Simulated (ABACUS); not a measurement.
Pt: geometry relaxation (part 5 of 5)

Continued. System: Pt (P6₃/mmc, 2 atoms in the cell). Method: Kohn-Sham DFT of a periodic cell, PBE, PseudoDojo NC SR 0.4.1 PBE standard, no spin polarisation (ABACUS 3.10.1); cutoff 1142.88 eV, 8×8×4 k-mesh, fermi-dirac of 0.05 eV. The structure derives from a Materials Project entry. It belongs to a series of runs on one base structure; here: pressure_kbar = 50.

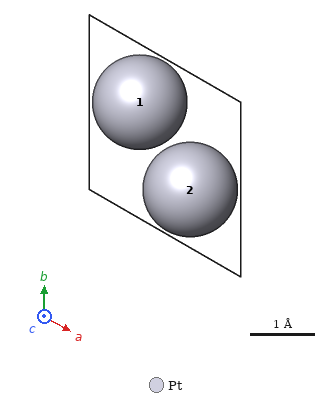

Fig. 1: The starting structure (spheres-only view of the cell of the calculation, along the c axis; atoms are numbered from 1 in the order of the input). An atom can appear more than once, as a periodic image.

### Input
```python
"""ABACUS run from a structure file: ASE reads it, the script writes STRU, KPT and INPUT."""
import re
import subprocess
import spglib
from ase import Atoms
from ase.io import read
from ase.units import Bohr

atoms = read("Pt.cif")
cell, frac, numbers = spglib.standardize_cell((atoms.cell[:], atoms.get_scaled_positions(), atoms.numbers), to_primitive=True, symprec=1e-4)
atoms = Atoms(numbers=numbers, cell=cell, scaled_positions=frac, pbc=True)  # the primitive cell
atoms = atoms[(-atoms.numbers).argsort(kind="stable")]  # ABACUS lists atoms element by element
pseudo = {'Pt': 'Pt.upf'}
orbital = {}
magmoms = None
kmesh = [8, 8, 4]
params = {
    'suffix': 'Pt',
    'calculation': 'cell-relax',
    'basis_type': 'pw',
    'pseudo_dir': './',
    'symmetry': 1,
    'dft_functional': 'pbe',
    'ecutwfc': 84,
    'pseudo_rcut': 7,
    'nspin': 1,
    'nbands': 22,
    'ks_solver': 'dav',
    'smearing_method': 'fd',
    'smearing_sigma': 0.00367493,
    'scf_thr': 1e-08,
    'scf_nmax': 100,
    'mixing_type': 'broyden',
    'mixing_beta': 0.7,
    'cal_force': 1,
    'cal_stress': 1,
    'relax_nmax': 60,
    'force_thr_ev': 0.005,
    'relax_method': 'cg',
    'out_stru': 1,
    'stress_thr': 1,
    'press1': 50,
    'press2': 50,
    'press3': 50,
    'kpar': 4,
}

symbols = atoms.get_chemical_symbols()
elements = list(dict.fromkeys(symbols))
lines = ["ATOMIC_SPECIES"] + [f"{e} {atoms.get_masses()[symbols.index(e)]:.4f} {pseudo[e]}" for e in elements]
if orbital:
    lines += ["", "NUMERICAL_ORBITAL"] + [orbital[e] for e in elements]
lines += ["", "LATTICE_CONSTANT", f"{1 / Bohr:.10f}", "", "LATTICE_VECTORS"]
lines += [" ".join(f"{x:.10f}" for x in v) for v in atoms.cell]
lines += ["", "ATOMIC_POSITIONS", "Direct"]
for e in elements:
    lines += ["", e, "0.0", str(symbols.count(e))]
    for i, p in enumerate(atoms.get_scaled_positions(wrap=False)):
        if symbols[i] == e:
            mag = "" if magmoms is None else " mag " + " ".join(str(x) for x in (magmoms[i] if isinstance(magmoms[i], list) else [magmoms[i]]))
            lines.append(" ".join(f"{x:.10f}" for x in p) + " 1 1 1" + mag)
open("STRU", "w").write("\n".join(lines) + "\n")
open("KPT", "w").write("K_POINTS\n0\nGamma\n%d %d %d 0 0 0\n" % tuple(kmesh))
open("INPUT", "w").write("INPUT_PARAMETERS\n" + "".join(f"{k:<20s}{v}\n" for k, v in params.items()))

done = subprocess.run(['mpirun', '-np', '4', 'abacus'])
if done.returncode:
    raise SystemExit(done.returncode)
log = open("OUT.Pt/running_cell-relax.log").read()
print("final energy (eV):", re.findall(r"FINAL_ETOT_IS (\S+)", log))
```

### File Pt.cif
```
data_Pt
_cell_length_a 2.76066562
_cell_length_b 2.76066562
_cell_length_c 4.79213400
_cell_angle_alpha 90.00000000
_cell_angle_beta 90.00000000
_cell_angle_gamma 120.00000000
_space_group_name_H-M_alt 'P6_3/mmc'
_space_group_name_Hall '-P 6c 2c'
_space_group_IT_number 194
loop_
_space_group_symop_operation_xyz
'x,y,z'
'-x,-y,-z'
'x-y,x,z+1/2'
'-x+y,-x,-z+1/2'
'-y,x-y,z'
'y,-x+y,-z'
'-x,-y,z+1/2'
'x,y,-z+1/2'
'-x+y,-x,z'
'x-y,x,-z'
'y,-x+y,z+1/2'
'-y,x-y,-z+1/2'
'-y,-x,-z+1/2'
'y,x,z+1/2'
'-x,-x+y,-z'
'x,x-y,z'
'-x+y,y,-z+1/2'
'x-y,-y,z+1/2'
'y,x,-z'
'-y,-x,z'
'x,x-y,-z+1/2'
'-x,-x+y,z+1/2'
'x-y,-y,-z'
'-x+y,y,z'
loop_
_atom_site_label
_atom_site_type_symbol
_atom_site_symmetry_multiplicity
_atom_site_Wyckoff_symbol
_atom_site_fract_x
_atom_site_fract_y
_atom_site_fract_z
_atom_site_occupancy
Pt1 Pt 2 c 0.3333333333 0.6666666667 0.2500000000 1
```

### File INPUT
```
INPUT_PARAMETERS
suffix              Pt
calculation         cell-relax
basis_type          pw
pseudo_dir          ./
symmetry            1
dft_functional      pbe
ecutwfc             84
pseudo_rcut         7
nspin               1
nbands              22
ks_solver           dav
smearing_method     fd
smearing_sigma      0.00367493
scf_thr             1e-08
scf_nmax            100
mixing_type         broyden
mixing_beta         0.7
cal_force           1
cal_stress          1
relax_nmax          60
force_thr_ev        0.005
relax_method        cg
out_stru            1
stress_thr          1
press1              50
press2              50
press3              50
kpar                4
```

### File STRU
```
ATOMIC_SPECIES
Pt 195.0840 Pt.upf

LATTICE_CONSTANT
1.8897261258

LATTICE_VECTORS
2.7606656200 0.0000000000 0.0000000000
-1.3803328100 2.3908065583 0.0000000000
0.0000000000 0.0000000000 4.7921340000

ATOMIC_POSITIONS
Direct

Pt
0.0
2
0.3333333333 0.6666666667 0.2500000000 1 1 1
0.6666666667 0.3333333333 0.7500000000 1 1 1
```

### File KPT
```
K_POINTS
0
Gamma
8 8 4 0 0 0
```

Command:
```bash
OMP_NUM_THREADS=1 python run_abacus.py > log
```

### Results in brief

- outcome: converged
- space group (tolerance 0.01 Å): P6₃/mmc (194)
- electrons treated: 36
- free energy: −7107.0640 eV
- Fermi energy: 22.849 eV
- gap on the k-point mesh: none (metallic)
- pressure: 5.00 GPa
- final volume: 30.83 Å³
- largest force (length of the vector) at the end: under 0.001 eV/Å
- final cell: a = 2.759 Å, b = 2.759 Å, c = 4.677 Å, α = 90.00°, β = 90.00°, γ = 120.00°
- hardware: 4 threads of Intel Xeon (Sapphire Rapids), 128 GiB of memory available, shared host
- wall time: 40 s (CPU time 2.6 min)
- peak memory: 0.36 GiB

### Notes

Spin–orbit coupling is left out, which matters for Pt. The cell is under a pressure of 5.0 GPa at this level, so it is not at its volume of zero pressure.
